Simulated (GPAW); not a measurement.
# TiAl (Pm-3m) in GPAW: further runs

The runs below take TiAl through band structure, equation of state, with PBEsol, LDA.

Everything below comes from runs of GPAW 26.7.0. Logs are shortened: lines on timing, memory, paths and dates and some standing lists are left out, and cuts for length are marked. The log counts tension as positive stress, the text compression.

## Step 1: The crystal as given

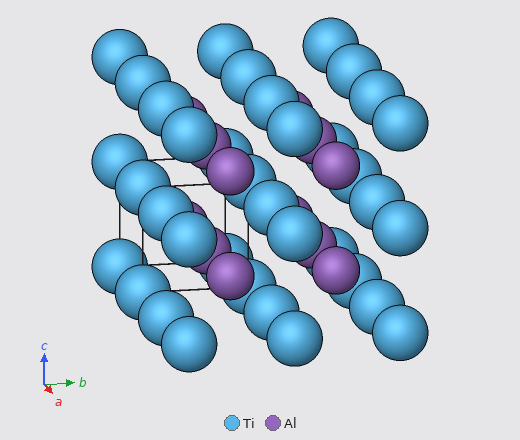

The structure, seen slightly off an axis (titanium blue, aluminium purple).

The cell comes from a database or a generator and needn't be the stable form of this composition.

## Step 2: Band structure, PBEsol

Contents of run.py:

```python
from ase import Atoms
from ase.dft.bandgap import bandgap
from ase.io import write
from ase.units import GPa
from gpaw import GPAW, PW, setup_paths

setup_paths.insert(0, '.')

atoms = Atoms(['Ti', 'Al'],
              cell=[[3.179064, 0.0, 0.0],
                    [0.0, 3.179064, 0.0],
                    [0.0, 0.0, 3.179064]],
              scaled_positions=[[0.0, 0.0, 0.0],
                                [0.5, 0.5, 0.5]],
              pbc=True)

calc = GPAW(mode=PW(600),
            xc='PBEsol',
            kpts={'size': (8, 8, 8), 'gamma': True},
            occupations={'name': 'fermi-dirac', 'width': 0.05},
            nbands=17,
            convergence={'density': 1e-05, 'energy': 1e-05},
            maxiter=150,
            txt='gpaw.txt')
atoms.calc = calc
energy = atoms.get_potential_energy()
forces = atoms.get_forces()
stress = atoms.get_stress()
calc.write('gs.gpw')
write('result.traj', atoms)
print(f'Energy: {energy:.6f} eV')
print('Forces (eV/A):')
print(forces.round(4))
print('Stress (GPa):', (stress / GPa).round(3))
print('Fermi level:', round(calc.get_fermi_level(), 4), 'eV')
print(f'Gap: {bandgap(calc)[0]:.4f} eV, direct: {bandgap(calc, direct=True)[0]:.4f} eV')

path = atoms.cell.bandpath('GXMGRX,MR', npoints=100, eps=1e-4)
bs_calc = calc.fixed_density(kpts=path, symmetry='off', nbands=27,
                             convergence={'bands': 'CBM+6.0', 'eigenstates': 1e-6}, txt='bands.txt')
bs = bs_calc.band_structure()
bs.write('bs.json')
print(f'Gap on the path: {bandgap(bs_calc)[0]:.4f} eV')
```

Potentials or basis: PAW data sets generated in the run's folder for this functional, pw.

Run with:

```
$ gpaw-setup -f PBEsol Al Ti
$ OMP_NUM_THREADS=1 python run.py
```

gpaw.txt:

```text
__  _  _
 | _ |_)|_||  |
 |__||  | ||/\| - 26.7.0

Input parameters:
  mode=PW(ecut=600.0),
  convergence={'density': 1e-05, 'energy': 1e-05},
  kpts=MonkhorstPack(size=(8, 8, 8), gamma=True),
  maxiter=150,
  nbands=17,
  occupations=Occupations(name='fermi-dirac', width=0.05),
  xc=XC(name='PBEsol')

Diagonalizing LCAO Hamiltonian
Converting LCAO to pw mode
   .-------.
  /|       |
 * |       |
 | |  Al   |
 | .-------.
 |/       /
 Ti------*

Atoms  # Å, Bohr magnetons
|   | symbol |        x |        y |        z |    initial magnetic moments |
|---|--------|----------|----------|----------|-----------------------------|
| 0 |     Ti | 0.000000 | 0.000000 | 0.000000 | ( 0.0000,  0.0000,  0.0000) |
| 1 |     Al | 1.589532 | 1.589532 | 1.589532 | ( 0.0000,  0.0000,  0.0000) |

Unit cell  # Å
| periodic |        x |        y |        z |  lengths |    angles |
|----------|----------|----------|----------|----------|-----------|
|      yes | 3.179064 | 0.000000 | 0.000000 | 3.179064 | 90.000000 |
|      yes | 0.000000 | 3.179064 | 0.000000 | 3.179064 | 90.000000 |
|      yes | 0.000000 | 0.000000 | 3.179064 | 3.179064 | 90.000000 |

Number of symmetries: 48
Symmetry operations  # r_c * U_cc + t_c -> r_c
|    | kind |            matrix            |
|----|------|------------------------------|
|  0 |  E   |  1, 0, 0,  0, 1, 0,  0, 0, 1 |
|  1 |  σ   |  1, 0, 0,  0, 1, 0,  0, 0,-1 |
|  2 |  σ   |  1, 0, 0,  0, 0, 1,  0, 1, 0 |
|  3 |  C4  |  1, 0, 0,  0, 0, 1,  0,-1, 0 |
|  4 |  C4  |  1, 0, 0,  0, 0,-1,  0, 1, 0 |
|  5 |  σ   |  1, 0, 0,  0, 0,-1,  0,-1, 0 |
|  6 |  σ   |  1, 0, 0,  0,-1, 0,  0, 0, 1 |
|  7 |  C2  |  1, 0, 0,  0,-1, 0,  0, 0,-1 |
|  8 |  σ   |  0, 1, 0,  1, 0, 0,  0, 0, 1 |
|  9 |  C2  |  0, 1, 0,  1, 0, 0,  0, 0,-1 |
| 10 |  C3  |  0, 1, 0,  0, 0, 1,  1, 0, 0 |
| 11 |  S6  |  0, 1, 0,  0, 0, 1, -1, 0, 0 |
| 12 |  S6  |  0, 1, 0,  0, 0,-1,  1, 0, 0 |
| 13 |  C3  |  0, 1, 0,  0, 0,-1, -1, 0, 0 |
| 14 |  C4  |  0, 1, 0, -1, 0, 0,  0, 0, 1 |
| 15 |  S4  |  0, 1, 0, -1, 0, 0,  0, 0,-1 |
| 16 |  C3  |  0, 0, 1,  1, 0, 0,  0, 1, 0 |
| 17 |  S6  |  0, 0, 1,  1, 0, 0,  0,-1, 0 |
| 18 |  σ   |  0, 0, 1,  0, 1, 0,  1, 0, 0 |
| 19 |  C4  |  0, 0, 1,  0, 1, 0, -1, 0, 0 |
| 20 |  C2  |  0, 0, 1,  0,-1, 0,  1, 0, 0 |
| 21 |  S4  |  0, 0, 1,  0,-1, 0, -1, 0, 0 |
| 22 |  S6  |  0, 0, 1, -1, 0, 0,  0, 1, 0 |
| 23 |  C3  |  0, 0, 1, -1, 0, 0,  0,-1, 0 |
| 24 |  S6  |  0, 0,-1,  1, 0, 0,  0, 1, 0 |
| 25 |  C3  |  0, 0,-1,  1, 0, 0,  0,-1, 0 |
| 26 |  C4  |  0, 0,-1,  0, 1, 0,  1, 0, 0 |
| 27 |  σ   |  0, 0,-1,  0, 1, 0, -1, 0, 0 |
| 28 |  S4  |  0, 0,-1,  0,-1, 0,  1, 0, 0 |
| 29 |  C2  |  0, 0,-1,  0,-1, 0, -1, 0, 0 |
| 30 |  C3  |  0, 0,-1, -1, 0, 0,  0, 1, 0 |
| 31 |  S6  |  0, 0,-1, -1, 0, 0,  0,-1, 0 |
| 32 |  C4  |  0,-1, 0,  1, 0, 0,  0, 0, 1 |
| 33 |  S4  |  0,-1, 0,  1, 0, 0,  0, 0,-1 |
| 34 |  S6  |  0,-1, 0,  0, 0, 1,  1, 0, 0 |
| 35 |  C3  |  0,-1, 0,  0, 0, 1, -1, 0, 0 |
| 36 |  C3  |  0,-1, 0,  0, 0,-1,  1, 0, 0 |
| 37 |  S6  |  0,-1, 0,  0, 0,-1, -1, 0, 0 |
| 38 |  σ   |  0,-1, 0, -1, 0, 0,  0, 0, 1 |
| 39 |  C2  |  0,-1, 0, -1, 0, 0,  0, 0,-1 |
| 40 |  σ   | -1, 0, 0,  0, 1, 0,  0, 0, 1 |
| 41 |  C2  | -1, 0, 0,  0, 1, 0,  0, 0,-1 |
| 42 |  C2  | -1, 0, 0,  0, 0, 1,  0, 1, 0 |
| 43 |  S4  | -1, 0, 0,  0, 0, 1,  0,-1, 0 |
| 44 |  S4  | -1, 0, 0,  0, 0,-1,  0, 1, 0 |
| 45 |  C2  | -1, 0, 0,  0, 0,-1,  0,-1, 0 |
| 46 |  C2  | -1, 0, 0,  0,-1, 0,  0, 0, 1 |
| 47 |  i   | -1, 0, 0,  0,-1, 0,  0, 0,-1 |

BZ-sampling:
  Number of BZ points: 512
  Number of IBZ points: 35

  Monkhorst-Pack size: [8, 8, 8]
  Monkhorst-Pack shift: [0.0625, 0.0625, 0.0625]

K-points  # in reciprocal-cell coordinates
|     |                                coordinates |     weight |
|-----|--------------------------------------------|------------|
|   0 | (  0.00000000,   0.00000000,   0.00000000) | 0.00195312 |
|   1 | (  0.12500000,   0.00000000,   0.00000000) | 0.01171875 |
|   2 | (  0.12500000,   0.12500000,   0.00000000) | 0.02343750 |
|   3 | (  0.12500000,   0.12500000,   0.12500000) | 0.01562500 |
|   4 | (  0.25000000,   0.00000000,   0.00000000) | 0.01171875 |
|   5 | (  0.25000000,   0.12500000,   0.00000000) | 0.04687500 |
|   6 | (  0.25000000,   0.12500000,   0.12500000) | 0.04687500 |
|   7 | (  0.25000000,   0.25000000,   0.00000000) | 0.02343750 |
|   8 | (  0.25000000,   0.25000000,   0.12500000) | 0.04687500 |
|   9 | (  0.25000000,   0.25000000,   0.25000000) | 0.01562500 |
| ... |                                            |            |
|  34 | (  0.50000000,   0.50000000,   0.50000000) | 0.00195312 |

Plane wave coefficients: 1108
Cutoff: 600.0 eV

Spin-components: 1 (collinear spins)
Bands:           17
Projectors:      11
Spin-degeneracy: 2
Datatype:        complex128

Parallelization:
  kpt:    1
  domain: 1
  band:   1

Density:
  Valence electrons: 15.0
  Components: 1
  Grid points: [18 18 18]
  Charge: 0.0  # |e|

Potential:
  Grid points: [18 18 18]

species:
  Ti:
    name:    Titanium
    Z:       22.0
    valence: 12
    core:    10
    charge:  0.0  # [|e|]
    compensation charges:
      type: gauss
      rc: 0.38  # [Å]
      lmax: 2
    cutoffs:
      filter: 2.23  # [Å]
      core: 1.02  # [Å]
    projectors
    | kind |    occ | energy [eV] | rcut [Å] |
    |------|--------|-------------|----------|
    |   3s |  2.000 |     -62.441 |    1.270 |
    |   4s |  2.000 |      -4.477 |    1.270 |
    |   3p |  6.000 |     -38.776 |    1.058 |
    |   4p |  0.000 |      -1.449 |    1.058 |
    |   3d |  2.000 |      -4.275 |    1.058 |
    |    d |        |      22.937 |    1.058 |

    Using partial waves for Ti as LCAO basis

  Al:
    name:    Aluminium
    Z:       13.0
    valence: 3
    core:    10
    charge:  0.0  # [|e|]
    compensation charges:
      type: gauss
      rc: 0.34  # [Å]
      lmax: 2
    cutoffs:
      filter: 1.91  # [Å]
      core: 2.36  # [Å]
    projectors
    | kind |    occ | energy [eV] | rcut [Å] |
    |------|--------|-------------|----------|
    |   3s |  2.000 |      -7.715 |    1.085 |
    |   3p |  1.000 |      -2.689 |    1.085 |
    |    s |        |      19.497 |    1.085 |
    |    p |        |      24.522 |    1.085 |
    |    d |        |       0.000 |    1.085 |

    Using partial waves for Al as LCAO basis

Reference energy: -29787.875375  # eV

eigensolver:
  PPCG
  Converge bands: occupied
  niter=2

density mixing:
  MSR1-Mixer
  Pratt-step length: 0.05
  Maximum mixing coefficient: 0.75
  Old densities: 10
  SVD Regularization: 0.005
  Good broyden scale: 1.0
  Trust region scale: 1.0
  Backstep threshold: 4.0
  History deletion threshold: 6.0
  Fourier metric: weight=20.0, sigma=0.015

occupation numbers:
  Fermi-Dirac:
    width: 0.0500  # eV

poisson solver:
  ecut: 4800.0  # eV

xc functional:
  name: PBEsol with 2 nearest neighbor stencil

convergence criteria:
- Maximum integral of absolute [dens]ity change: 1e-05 electrons / valence electron
- Maximum [total energy] change in last 3 cyles: 1e-05 eV / valence electron
- Maximum integral of absolute [eigenst]ate change: 4e-08 eV^2 / valence electron
maximum number of iterations: 150

SCF iterations
|iter     | |      energy | eigst |  dens |
|---------|-|-------------|-------|-------|
|iter:   1| |  -11.963424 | +0.22 |       |
|iter:   2| |  -11.916998 | -1.95 | -1.18 |
|iter:   3| |  -11.786904 | -1.65 | -1.22 |
|iter:   4| |  -11.786536 | -2.96 | -1.73 |
|iter:   5| |  -11.785425 | -3.28 | -1.99 |
|iter:   6| |  -11.785540 | -4.22 | -2.69 |
|iter:   7| |  -11.785542c| -6.08 | -3.63 |
|iter:   8| |  -11.785542c| -7.47c| -4.14 |
|iter:   9| |  -11.785543c| -8.24c| -5.32c|

Converged in 9 steps
Energy contributions relative to reference atoms: (reference = -29787.875375)

Energy contributions:
  Kinetic:          11.202687
  Coulomb:          -8.452214
  Zero:             -0.025252
  External:          0.000000
  Xc:              -14.499103
  Entropy:          -0.023320
  Spinorbit:         0.000000
  ----------------------------
  Free energy:     -11.797202
  Extrapolated:    -11.785543

dipole moment: (-10.118344, -10.118344, -10.118344)  # |e|*Ang

Fermi level: 8.325
Eigenvalues  # (at kpt = [0.000, 0.000, 0.000])
| band index |      eig [eV] | occ [0-2] |
|------------|---------------|-----------|
|          0 |       -48.318 |     2.000 |
|          1 |       -24.635 |     2.000 |
|          2 |       -24.635 |     2.000 |
|          3 |       -24.635 |     2.000 |
|          4 |        -0.935 |     2.000 |
|          5 |         6.892 |     2.000 |
|          6 |         6.892 |     2.000 |
|          7 |        10.126 |     0.000 |
|          8 |        10.126 |     0.000 |
|          9 |        10.126 |     0.000 |
|         10 |        12.734 |     0.000 |
|         11 |        12.734 |     0.000 |
|         12 |        12.734 |     0.000 |
|         13 |        17.182 |     0.000 |
|         14 |        17.182 |     0.000 |
|        ... |               |           |
|         16 |        26.349 |     0.000 |

No gap
No difference between direct/indirect transitions

Forces  # eV/Ang
|        x |        y |        z |
|----------|----------|----------|
| -0.00000 | -0.00000 |  0.00000 |  # Ti   0
|  0.00000 |  0.00000 | -0.00000 |  # Al   1

Stress tensor  # eV/Ang^3
|        x |        y |        z |
|----------|----------|----------|
| 0.015302 | 0.000000 | 0.000000 |
| 0.000000 | 0.015302 | 0.000000 |
| 0.000000 | 0.000000 | 0.015302 |

# Writing to gs.gpw (mode='')
```

Run time: 27 s. Hardware: 1 thread of Arm Neoverse V2, shared host; peak memory 0.23 GiB.

What came out:

* Free energy: -11.7972 eV
* Pressure: -2.5 GPa
* Band gap along the path: none (metal or under the smearing width)

Levels at the corners of the path, in eV from the Fermi level:
| point | band 5 | band 6 | band 7 | band 8 | band 9 | band 10 |
| --- | --- | --- | --- | --- | --- | --- |
| Γ | -9.26 | -1.43 | -1.43 | 1.80 | 1.80 | 1.80 |
| X | -6.02 | -5.19 | -0.54 | 0.14 | 0.14 | 2.01 |
| M | -5.01 | -2.09 | -2.09 | -1.47 | 0.70 | 0.70 |
| Γ | -9.26 | -1.43 | -1.43 | 1.80 | 1.80 | 1.80 |
| R | -3.09 | -3.09 | -3.09 | 0.64 | 2.83 | 2.83 |
| X | -6.02 | -5.19 | -0.54 | 0.14 | 0.14 | 2.01 |
| M | -5.01 | -2.09 | -2.09 | -1.47 | 0.70 | 0.70 |
| R | -3.09 | -3.09 | -3.09 | 0.64 | 2.83 | 2.83 |

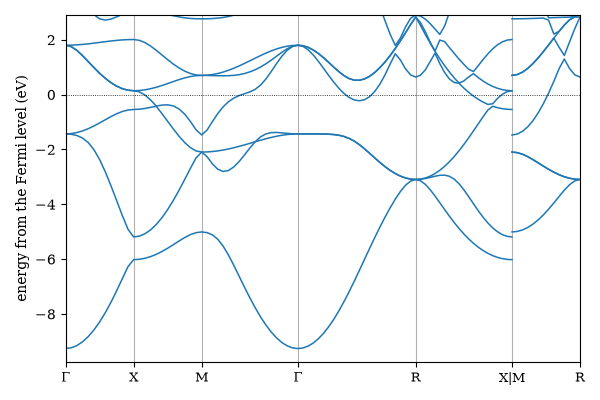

Bands along the path. Deeper bands lie below the picture.

## Step 3: Equation of state, LDA

Contents of run.py:

```python
from ase import Atoms
from ase.eos import EquationOfState
from ase.io import Trajectory
from ase.units import GPa
from gpaw import GPAW, PW

atoms = Atoms(['Ti', 'Al'],
              cell=[[3.179064, 0.0, 0.0],
                    [0.0, 3.179064, 0.0],
                    [0.0, 0.0, 3.179064]],
              scaled_positions=[[0.0, 0.0, 0.0],
                                [0.5, 0.5, 0.5]],
              pbc=True)

traj = Trajectory('eos.traj', 'w')
volumes, energies = [], []
for x in [0.94, 0.96, 0.98, 1.0, 1.02, 1.04, 1.06]:
    a = atoms.copy()
    a.set_cell(atoms.cell * x**(1 / 3), scale_atoms=True)
    calc = GPAW(mode=PW(600),
                xc='LDA',
                kpts={'size': (8, 8, 8), 'gamma': True},
                occupations={'name': 'fermi-dirac', 'width': 0.05},
                nbands=17,
                convergence={'density': 1e-05, 'energy': 1e-05},
                maxiter=150,
                txt=f'eos-{x:.2f}.txt')
    a.calc = calc
    energies.append(a.get_potential_energy(force_consistent=True))
    volumes.append(a.get_volume())
    p = -a.get_stress()[:3].mean() / GPa
    calc.write(f'eos-{x:.2f}.gpw')
    traj.write(a)
    print(f'{x:.2f} {volumes[-1]:10.4f} A^3 {energies[-1]:14.6f} eV {p:9.3f} GPa', flush=True)

v0, e0, B = EquationOfState(volumes, energies, eos='birchmurnaghan').fit()
print(f'V0 = {v0:.4f} A^3, E0 = {e0:.6f} eV, B0 = {B / GPa:.2f} GPa')
```

Potentials or basis: the program's PAW data sets (release 1.2.1) made for this functional, pw.

Run with:

```
$ OMP_NUM_THREADS=1 python run.py
```

What it wrote:

```text
__  _  _
 | _ |_)|_||  |
 |__||  | ||/\| - 26.7.0

Input parameters:
  mode=PW(ecut=600.0),
  convergence={'density': 1e-05, 'energy': 1e-05},
  kpts=MonkhorstPack(size=(8, 8, 8), gamma=True),
  maxiter=150,
  nbands=17,
  occupations=Occupations(name='fermi-dirac', width=0.05),
  xc=XC(name='LDA')

Diagonalizing LCAO Hamiltonian
Converting LCAO to pw mode
   .-------.
  /|       |
 * |       |
 | |  Al   |
 | .-------.
 |/       /
 Ti------*

Atoms  # Å, Bohr magnetons
|   | symbol |        x |        y |        z |    initial magnetic moments |
|---|--------|----------|----------|----------|-----------------------------|
| 0 |     Ti | 0.000000 | 0.000000 | 0.000000 | ( 0.0000,  0.0000,  0.0000) |
| 1 |     Al | 1.557083 | 1.557083 | 1.557083 | ( 0.0000,  0.0000,  0.0000) |

Unit cell  # Å
| periodic |        x |        y |        z |  lengths |    angles |
[... 200 lines left out ...]
|iter:   9| |  -12.187058c| -8.75c| -5.54c|

Converged in 9 steps
Energy contributions relative to reference atoms: (reference = -29752.370367)

Energy contributions:
  Kinetic:          16.134861
  Coulomb:         -12.008468
  Zero:             -0.050887
  External:          0.000000
  Xc:              -16.251697
  Entropy:          -0.021732
  Spinorbit:         0.000000
  ----------------------------
  Free energy:     -12.197925
  Extrapolated:    -12.187058

dipole moment: (-9.918556, -9.918556, -9.918556)  # |e|*Ang

Fermi level: 8.797
Eigenvalues  # (at kpt = [0.000, 0.000, 0.000])
| band index |      eig [eV] | occ [0-2] |
|------------|---------------|-----------|
|          0 |       -47.362 |     2.000 |
|          1 |       -23.882 |     2.000 |
|          2 |       -23.882 |     2.000 |
|          3 |       -23.882 |     2.000 |
|          4 |        -0.682 |     2.000 |
|          5 |         7.231 |     2.000 |
|          6 |         7.231 |     2.000 |
|          7 |        10.701 |     0.000 |
|          8 |        10.701 |     0.000 |
|          9 |        10.701 |     0.000 |
|         10 |        13.513 |     0.000 |
|         11 |        13.513 |     0.000 |
|         12 |        13.513 |     0.000 |
|         13 |        18.062 |     0.000 |
|         14 |        18.062 |     0.000 |
|        ... |               |           |
|         16 |        27.458 |     0.000 |

No gap
No difference between direct/indirect transitions

Stress tensor  # eV/Ang^3
|         x |         y |         z |
|-----------|-----------|-----------|
| -0.008364 |  0.000000 |  0.000000 |
|  0.000000 | -0.008364 |  0.000000 |
|  0.000000 |  0.000000 | -0.008364 |

# Writing to eos-0.94.gpw (mode='')
```

Wall time 63 s (1 thread of Arm Neoverse V2, shared host); peak memory 0.18 GiB.

What came out:

```yaml
Equilibrium_volume: 15.32 Å³/atom
Bulk_modulus: 125 GPa
Pressure_derivative_of_the_bulk_modulus: 4.0
```

Energy against volume, from the lowest point:
```tsv
volume (Å³/atom)	energy (meV/atom)
15.101	0.99
15.422	0.00
15.743	4.15
16.065	12.82
16.386	25.62
16.707	42.23
17.028	62.09
```

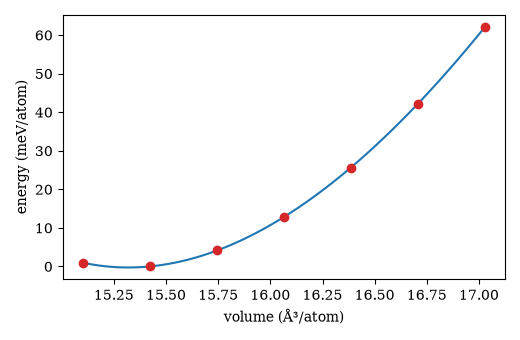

Energy against volume with the fitted curve.
